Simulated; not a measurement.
**Run report: MnS, single-point calculation (part 2 of 2)**

Continued. System: MnS (2 atoms in the cell). Method: DFT LDA, spin-orbit coupling, plane waves, PAW; cutoff 420 eV, 6×6×6 k-mesh, Gaussian smearing of 0.05 eV. The structure derives from an entry of the Crystallography Open Database. It belongs to a series of runs on one base structure; here: random orbitals: random, high filling.

Geometry of the input (Å; fractional positions):
```
0.0000  2.6122  2.6122
2.6122  0.0000  2.6122
2.6122  2.6122  0.0000
Mn 0.0000  0.0000  0.0000
S  0.5000  0.5000  0.5000
```

**Output, continued**
```
SCF iter   1: F=—  HF=-4709.226140 eV  |F-HF|=—  |Δ(HF+E_count)|=         —  Δρ=5.24e-2  dr2=6.77e-1  dr2_m=6.93e-2  ethr=3.10e-3  |M|=5.00e0 ∫|m|=5.04e0 μB  |m|>n=0.0e0 m-floor=0.0e0 τ_xc=0.0e0  β_m=1.00  ⟨swp⟩=7.7  Hψ=4948  notcnv=0  defer=5
preconditioner: auto → none  [insulator: Δε(μ)=1.401 eV  Ē_g=14.085 eV  σ=0.050 eV  W_gap=1.00  n_scr=14 (ndim 8)  ℏωp=22.4 eV  f_vac=0.000  D(μ)=0.00/eV (n_scr^D=0)  ε∞_Penn≈3.5]
SCF iter   2: F=—  HF=-4709.262951 eV  |F-HF|=—  |Δ(HF+E_count)|=   3.68e-2  Δρ=2.15e-2  dr2=1.23e-1  dr2_m=1.48e-3  ethr=3.10e-3  |M|=5.00e0 ∫|m|=5.05e0 μB  |m|>n=0.0e0 m-floor=0.0e0 τ_xc=1.5e-21  β_m=1.00  ⟨swp⟩=2.2  Hψ=1647  notcnv=0  defer=115
SCF iter   3: F=—  HF=-4709.297304 eV  |F-HF|=—  |Δ(HF+E_count)|=   3.44e-2  Δρ=7.37e-3  dr2=8.88e-3  dr2_m=1.71e-3  ethr=5.86e-4  |M|=5.00e0 ∫|m|=5.05e0 μB  |m|>n=0.0e0 m-floor=0.0e0 τ_xc=2.4e-21  β_m=1.00  ⟨swp⟩=2.8  Hψ=1652  notcnv=0  defer=115
SCF iter   4: F=—  HF=-4709.323130 eV  |F-HF|=—  |Δ(HF+E_count)|=   2.58e-2  Δρ=2.18e-3  dr2=7.48e-4  dr2_m=3.16e-5  ethr=4.23e-5  |M|=5.00e0 ∫|m|=5.06e0 μB  |m|>n=0.0e0 m-floor=0.0e0 τ_xc=3.3e-21  β_m=1.00  ⟨swp⟩=2.0  Hψ=1489  notcnv=0  defer=115
SCF iter   5: F=—  HF=-4709.329504 eV  |F-HF|=—  |Δ(HF+E_count)|=   6.37e-3  Δρ=2.60e-4  dr2=1.96e-5  dr2_m=5.50e-6  ethr=3.56e-6  |M|=5.00e0 ∫|m|=5.06e0 μB  |m|>n=0.0e0 m-floor=0.0e0 τ_xc=3.9e-21  β_m=1.00  ⟨swp⟩=2.1  Hψ=1411  notcnv=0  defer=115
SCF iter   6: F=—  HF=-4709.332786 eV  |F-HF|=—  |Δ(HF+E_count)|=   3.28e-3  Δρ=2.27e-4  dr2=4.41e-6  dr2_m=4.23e-6  ethr=9.35e-8  |M|=5.00e0 ∫|m|=5.06e0 μB  |m|>n=0.0e0 m-floor=0.0e0 τ_xc=3.8e-21  β_m=0.30  ⟨swp⟩=2.9  Hψ=1603  notcnv=0  defer=115
Mixer restart at iter 6: flushing history
spin-set hold released at iteration 6 (site moments contracting): the magnetisation degrees of freedom join the quasi-Newton model from the next iteration; the mixer history was flushed
SCF iter   7: F=—  HF=-4709.334280 eV  |F-HF|=—  |Δ(HF+E_count)|=   1.49e-3  Δρ=3.07e-4  dr2=3.14e-6  dr2_m=7.73e-6  ethr=2.10e-8  |M|=5.00e0 ∫|m|=5.06e0 μB  |m|>n=0.0e0 m-floor=0.0e0 τ_xc=4.1e-21  β_m=0.65  ⟨swp⟩=2.1  Hψ=1407  notcnv=0  defer=115
SCF iter   8: F=—  HF=-4709.335779 eV  |F-HF|=—  |Δ(HF+E_count)|=   1.50e-3  Δρ=1.52e-4  dr2=4.83e-7  dr2_m=1.89e-6  ethr=1.50e-8  |M|=5.00e0 ∫|m|=5.06e0 μB  |m|>n=0.0e0 m-floor=0.0e0 τ_xc=4.3e-21  β_m=0.75  ⟨swp⟩=3.0  Hψ=2005  notcnv=0  defer=115
SCF iter   9: F=—  HF=-4709.335780 eV  |F-HF|=—  |Δ(HF+E_count)|=   4.60e-7  Δρ=7.11e-5  dr2=2.58e-7  dr2_m=4.13e-7  ethr=2.30e-9  |M|=5.00e0 ∫|m|=5.06e0 μB  |m|>n=0.0e0 m-floor=0.0e0 τ_xc=4.4e-21  β_m=0.88  ⟨swp⟩=2.6  Hψ=1478  notcnv=0  defer=115
SCF iter  10: F=—  HF=-4709.335780 eV  |F-HF|=—  |Δ(HF+E_count)|=   2.20e-7  Δρ=5.14e-5  dr2=6.26e-7  dr2_m=5.32e-8  ethr=1.23e-9  |M|=5.00e0 ∫|m|=5.06e0 μB  |m|>n=0.0e0 m-floor=0.0e0 τ_xc=4.5e-21  β_m=0.68  ⟨swp⟩=2.9  Hψ=1555  notcnv=0  defer=115
SCF iter  11: F=—  HF=-4709.335780 eV  |F-HF|=—  |Δ(HF+E_count)|=   3.02e-7  Δρ=2.16e-6  dr2=2.65e-9  dr2_m=5.49e-12  ethr=1.23e-9  |M|=5.00e0 ∫|m|=5.06e0 μB  |m|>n=0.0e0 m-floor=0.0e0 τ_xc=4.3e-21  β_m=0.57  ⟨swp⟩=2.9  Hψ=1534  notcnv=0  defer=115
SCF iter  12: F=—  HF=-4709.335780 eV  |F-HF|=—  |Δ(HF+E_count)|=   1.87e-9  Δρ=2.24e-7  dr2=4.52e-12  dr2_m=4.16e-12  ethr=1.26e-11  |M|=5.00e0 ∫|m|=5.06e0 μB  |m|>n=0.0e0 m-floor=0.0e0 τ_xc=4.4e-21  β_m=0.76  ⟨swp⟩=3.3  Hψ=1357  notcnv=0  defer=115
SCF iter  13: F=—  HF=-4709.335780 eV  |F-HF|=—  |Δ(HF+E_count)|=    0.00e0  Δρ=6.81e-8  dr2=3.37e-13  dr2_m=3.84e-13  ethr=1.00e-12  |M|=5.00e0 ∫|m|=5.06e0 μB  |m|>n=0.0e0 m-floor=0.0e0 τ_xc=4.4e-21  β_m=0.76  ⟨swp⟩=1.9  Hψ=934  notcnv=0  defer=115
Mixer restart at iter 13: flushing history
SCF iter  14: F=—  HF=-4711.472031 eV  |F-HF|=—  |Δ(HF+E_count)|=         —  Δρ=7.65e-2  dr2=1.40e0  dr2_m=4.78e-1  ethr=1.00e-12  |M|=4.44e0 ∫|m|=4.44e0 μB  |m|>n=0.0e0 m-floor=0.0e0 τ_xc=4.5e-21  β_m=0.76  ⟨swp⟩=8.5  Hψ=5949  notcnv=0  defer=83
SCF iter  15: F=—  HF=-4712.674041 eV  |F-HF|=—  |Δ(HF+E_count)|=    1.20e0  Δρ=1.21e-1  dr2=5.64e0  dr2_m=1.58e-1  ethr=1.00e-12  |M|=4.69e0 ∫|m|=4.69e0 μB  |m|>n=0.0e0 m-floor=0.0e0 τ_xc=1.2e-19  β_m=0.01  ⟨swp⟩=9.1  Hψ=6946  notcnv=0  defer=68  recentre
SCF iter  16: F=—  HF=-4711.469111 eV  |F-HF|=—  |Δ(HF+E_count)|=    1.20e0  Δρ=7.58e-2  dr2=1.38e0  dr2_m=4.70e-1  ethr=1.00e-12  |M|=4.44e0 ∫|m|=4.44e0 μB  |m|>n=0.0e0 m-floor=0.0e0 τ_xc=5.7e-21  β_m=0.00  ⟨swp⟩=8.7  Hψ=6470  notcnv=0  defer=93
SCF iter  17: F=—  HF=-4711.460779 eV  |F-HF|=—  |Δ(HF+E_count)|=   8.33e-3  Δρ=7.57e-2  dr2=1.34e0  dr2_m=4.69e-1  ethr=1.00e-12  |M|=4.44e0 ∫|m|=4.44e0 μB  |m|>n=0.0e0 m-floor=0.0e0 τ_xc=6.1e-21  β_m=0.00  ⟨swp⟩=5.4  Hψ=3432  notcnv=0  defer=87
SCF iter  18: F=—  HF=-4711.458205 eV  |F-HF|=—  |Δ(HF+E_count)|=   2.57e-3  Δρ=7.56e-2  dr2=1.30e0  dr2_m=4.68e-1  ethr=1.00e-12  |M|=4.44e0 ∫|m|=4.44e0 μB  |m|>n=0.0e0 m-floor=0.0e0 τ_xc=9.8e-21  β_m=0.01  ⟨swp⟩=6.0  Hψ=4076  notcnv=0  defer=87
SCF iter  19: F=—  HF=-4711.409413 eV  |F-HF|=—  |Δ(HF+E_count)|=   4.88e-2  Δρ=7.31e-2  dr2=1.12e0  dr2_m=4.37e-1  ethr=1.00e-12  |M|=4.44e0 ∫|m|=4.44e0 μB  |m|>n=0.0e0 m-floor=0.0e0 τ_xc=5.9e-21  β_m=0.01  ⟨swp⟩=6.3  Hψ=3934  notcnv=0  defer=87
SCF iter  20: F=—  HF=-4711.350576 eV  |F-HF|=—  |Δ(HF+E_count)|=   5.88e-2  Δρ=6.80e-2  dr2=8.56e-1  dr2_m=3.78e-1  ethr=1.00e-12  |M|=4.44e0 ∫|m|=4.44e0 μB  |m|>n=0.0e0 m-floor=0.0e0 τ_xc=5.9e-20  β_m=0.02  ⟨swp⟩=7.0  Hψ=4208  notcnv=0  defer=87
SCF iter  21: F=—  HF=-4711.221995 eV  |F-HF|=—  |Δ(HF+E_count)|=   1.29e-1  Δρ=4.88e-2  dr2=4.27e-2  dr2_m=1.94e-1  ethr=1.00e-12  |M|=4.65e0 ∫|m|=4.65e0 μB  |m|>n=0.0e0 m-floor=0.0e0 τ_xc=5.6e-20  β_m=0.33  ⟨swp⟩=7.9  Hψ=5020  notcnv=0  defer=88
SCF iter  22: F=—  HF=-4711.241172 eV  |F-HF|=—  |Δ(HF+E_count)|=   1.92e-2  Δρ=3.58e-2  dr2=1.29e-2  dr2_m=1.05e-1  ethr=1.00e-12  |M|=4.63e0 ∫|m|=4.63e0 μB  |m|>n=0.0e0 m-floor=0.0e0 τ_xc=7.6e-20  β_m=0.63  ⟨swp⟩=7.0  Hψ=4208  notcnv=0  defer=86
SCF iter  23: F=—  HF=-4711.264548 eV  |F-HF|=—  |Δ(HF+E_count)|=   2.34e-2  Δρ=7.18e-3  dr2=3.43e-3  dr2_m=4.21e-3  ethr=1.00e-12  |M|=4.58e0 ∫|m|=4.58e0 μB  |m|>n=0.0e0 m-floor=0.0e0 τ_xc=2.6e-19  β_m=0.81  ⟨swp⟩=6.9  Hψ=4109  notcnv=0  defer=86
SCF iter  24: F=—  HF=-4711.265293 eV  |F-HF|=—  |Δ(HF+E_count)|=   7.45e-4  Δρ=5.42e-4  dr2=5.67e-5  dr2_m=2.40e-5  ethr=1.00e-12  |M|=4.56e0 ∫|m|=4.56e0 μB  |m|>n=0.0e0 m-floor=0.0e0 τ_xc=3.0e-19  β_m=0.91  ⟨swp⟩=6.2  Hψ=4104  notcnv=0  defer=84
SCF iter  25: F=—  HF=-4711.265296 eV  |F-HF|=—  |Δ(HF+E_count)|=   3.26e-6  Δρ=1.19e-4  dr2=2.89e-6  dr2_m=1.15e-6  ethr=1.00e-12  |M|=4.56e0 ∫|m|=4.56e0 μB  |m|>n=0.0e0 m-floor=0.0e0 τ_xc=3.0e-19  β_m=0.95  ⟨swp⟩=4.9  Hψ=2955  notcnv=0  defer=84
SCF iter  26: F=-4711.265297 eV  HF=-4711.265297 eV  |F-HF|=1.10e-9  |Δ(HF+E_count)|=   6.52e-7  Δρ=1.29e-5  dr2=7.72e-9  dr2_m=1.36e-8  ethr=1.00e-12  |M|=4.56e0 ∫|m|=4.56e0 μB  |m|>n=0.0e0 m-floor=0.0e0 τ_xc=2.9e-19  ⟨swp⟩=9.9  Hψ=6502  notcnv=0
SCF 1 converged in 26 iterations: F = -4711.265297 eV  dr2 = 7.72e-9
  greatest PAW one-centre occupation: 1.001 electrons in one spin orbital (limit 2), on the Mn atom at site 0 (counted from 0), in its partial waves of l = 1
SCF converged after 26 iterations
Magnetization: |M| = 4.5607 μB,  M = (+0.0000, -0.0000, +4.5607) μB
Absolute magnetization: 4.5607 μB (∫|m|, with the PAW one-centre terms)
  site 0: m = (-0.0000, -0.0000, +4.0830) μB, |m| = 4.0830 μB  (R = 1.08 Å)
  site 1: m = (+0.0000, -0.0000, +0.1334) μB, |m| = 0.1334 μB  (R = 1.08 Å)
Free energy (F): -4711.265297 eV
Harris-Foulkes:  -4711.265297 eV  (|F-HF|=1.10e-9)
Internal energy: -4711.262620 eV  (E = F + TS)
E sigma→0 (E₀):  -4711.263959 eV
Entropy (-TS):   -0.002676 eV (-1.338 meV/atom)
Fermi energy:    9.867488 eV
--- Per-component energies (eV) ---
  E_band       = -302.208657
  E_kinetic    = 405.738123
  E_local      = -2469.004202  (includes V_loc(G=0)·N_el)
  E_nonlocal   = 284.954495
  E_hartree    = 1009.141426
  E_xc         = -205.668795
  E_vxc        = -228.522827  (∫ρ·V_xc dr)
  E_paw        = -1817.559726  (= ΣΔE_a)
  E_vpaw       = -313.655129  (= ΣTr[D̂ρ^β])
  E_aug_tail   = -0.000009  (compensation charges beyond the density's cutoff)
  E_ewald      = -1919.402845
  E_core_change = 0.538913  (= ΣΔE_core)
  E_smearing   = -0.002676  (= −TS)
  E_closure    = -0.000000  (closes the sum)
  Σ components = -4711.265297   (vs F -4711.265297, Δ=0.00e0)
--- Hubbard shell moments (per corrected site; Tr N, ν in electrons; μ in μ_B) ---
  shell 0: Tr N=5.4842  μ_S=(+0.0000, -0.0000, +4.2540)  μ_L=(+0.0000, -0.0000, +0.0156)  μ=(+0.0000, -0.0000, +4.2696)  ν=0.0356 along (+0.000, +0.000, +1.000)
--- Specified on-site occupations, and those of the state reported ---
  electrons in the specified blocks: 4.9500 specified, 5.4842 found
  site 0 (l=d): largest change of an orbital's occupation 0.1303; electrons 4.9500 specified, 5.4842 found; spectral distance 0.2419
--- Forces (eV/Å), atoms counted from 1 ---
  atom   1  Mn    -0.00000000     0.00000000     0.00000000
  atom   2  S      0.00000000    -0.00000000     0.00000000
  max |Σ_I F_I| component: 1.95e-18 eV/Å
--- Stress (GPa, compression-positive) ---
      -12.242433       0.000000       0.000000
        0.000000     -12.242433       0.000000
        0.000000       0.000000     -12.232607
  P = ⅓ Tr σ = -12.2392 GPa (-122.392 kbar)
--- Band table (eV; the first three rows and the last of 30) ---
  k-point 0: bands = ["-71.1430", "-66.8338", "-40.7580", "-40.3478", "-39.8289", "-36.3833", "-35.9804", "-35.6368", "-4.6333", "-4.3139", "6.6685", "6.6694", "6.7117", "6.7604", "6.7819", "7.9464", "7.9803", "8.0274", "8.2348", "8.2688", "8.2965", "9.9483", "9.9550", "9.9831", "10.0817", "10.0918", "11.4267", "12.2618", "18.3494", "18.3564"]
  k-point 1: bands = ["-71.1429", "-66.8337", "-40.7588", "-40.3487", "-39.8298", "-36.3844", "-35.9816", "-35.6380", "-4.3626", "-4.0540", "5.7733", "6.0732", "6.0819", "6.5898", "6.8198", "6.8234", "7.4007", "7.5691", "7.5927", "8.7907", "8.8108", "10.1764", "10.1809", "10.2646", "10.9545", "10.9635", "12.8047", "13.6113", "16.8756", "17.7993"]
  k-point 2: bands = ["-71.1427", "-66.8334", "-40.7605", "-40.3504", "-39.8317", "-36.3867", "-35.9840", "-35.6404", "-3.7097", "-3.4345", "3.7897", "4.4545", "5.3662", "5.3676", "6.8010", "6.8212", "7.0794", "7.0810", "7.4587", "9.8407", "9.8520", "10.6293", "10.6384", "10.6853", "12.2388", "12.2436", "13.1055", "13.9258", "15.9934", "16.0319"]
  k-point 29: bands = ["-71.1424", "-66.8330", "-40.7610", "-40.3551", "-39.8322", "-36.3875", "-35.9905", "-35.6412", "-3.1827", "-2.8938", "3.9810", "4.3887", "6.1484", "6.3678", "6.4356", "6.7190", "6.7868", "7.0171", "7.3341", "7.3836", "7.7880", "8.9033", "10.4992", "10.6448", "11.1205", "11.1661", "11.2916", "11.9526", "15.3074", "16.9183"]
Occupation matrices written to [file]
--- Löwdin populations: 2 sites ---
  site symbol       q [e]
     0     Mn     14.0637
     1      S      6.7783
  spilling = 0.007524 (of n_electrons = 21.000000)
--- Occupation matrices: 1 shell (run DFT+U table (all-electron-ortho-atomic); ε = 2.00e-2, provisional) ---
  Mn0 d_3D: site group Oh (m-3m)
  Mn0 d_3D spinor Tr n = 5.4842  λ = 0.104 0.105 0.107 0.149 0.150 0.943 0.943 0.995 0.995 0.995  [3× xz 0.33 (T2g 1.00) G3/2g(0.66) | 2× z2 0.50 (Eg 1.00) G3/2g(1.00) | 2× x2-y2 0.50 (Eg 1.00) G3/2g(1.00) | 3× xz 0.33 (T2g 1.00) G3/2g(0.67)]
  specified occupation → Mn0 d_3D spinor: matrix, ‖Δ‖_F = 0.2448, Tr Δ = -0.5342, displaced = 0.3246, d_λ = 0.2419; orbital distance = 0.0420
  Tr n, λ and their labels are of the run-group-symmetrised matrices; stabiliser: 16 of 96 elements of G0×{1,Θ} (closed), max defect 2.6e-15 at τ = 4.2e-3
```

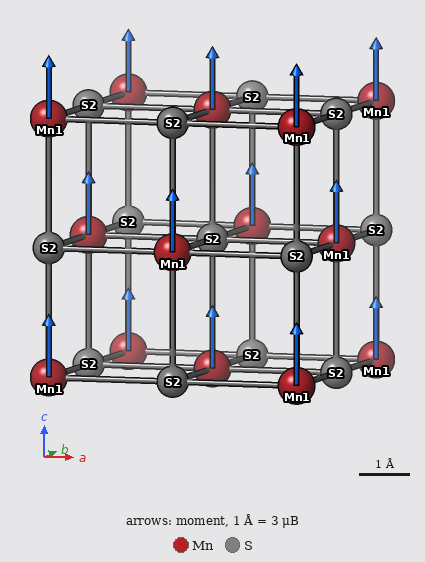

*Magnetic moments of the sites as blue arrows (ball-and-stick view of the cell 4 times as large as that of the calculation, set on its symmetry axes, seen slightly off an axis; atoms are numbered from 1 in the order of the input); small moments hardly show.*

Site moments: Mn1 (3.88 μB); S2 (0.20 μB). They are counted near the atoms and needn't add up to the moment of the cell.

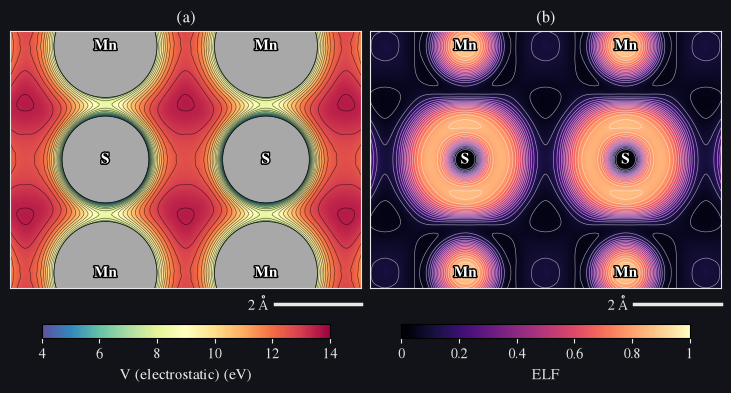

*(a) electrostatic potential (local pseudopotential plus Hartree) felt by an electron; (b) ELF on the (011̄) plane of the calculation cell. Grey discs, where drawn, cover atomic cores.*

The section cuts through Mn and S sites. Mn–S (2.61 Å): the ELF is about 0.35 at the midpoint; no shared pair; the contact is polar. The strong features right at Mn lie inside the PAW spheres (semicore, d or f shells) and say nothing about bonding. Outside the cores the potential energy rises away from the atoms and is highest about 2.2 Å from the nearest atoms; outside the discs it spans about 9 eV, and its zero is arbitrary. In a PAW calculation such maps are meaningful between the atoms, not at the nuclei.

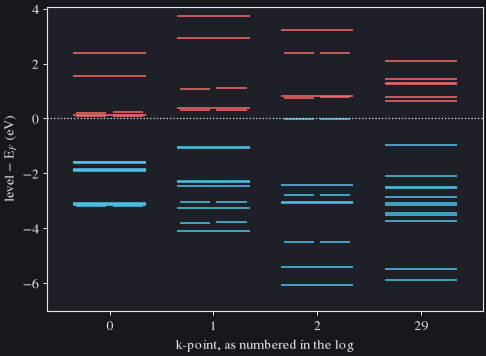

*Kohn–Sham levels near the Fermi level (dotted) at the few k-points that the log prints; levels within 0.02 eV of each other stand side by side.*

The system is metallic on the full mesh.

**Summary**

- outcome: converged
- space group (tolerance 0.01 Å): Fm-3m (225)
- electrons treated: 21
- free energy: −4711.2653 eV
- Fermi energy: 9.867 eV
- gap on the k-point mesh: none (metallic)
- net moment of the cell: 4.56 μB
- integrated absolute moment: 4.56 μB
- pressure: −12.24 GPa
- largest force (length of the vector): under 0.001 eV/Å
- wall time: 13 s (CPU time 23 s)
- peak memory: 0.49 GiB

Warnings of the run: the SCF threshold is looser than advised for the printed stress. The cell is under a tension of 12.2 GPa at this level, so it is not at its volume of zero pressure.

Hardware: 2 threads of Intel Xeon 6975P-C (Granite Rapids). The host was shared, and the program was a development build.
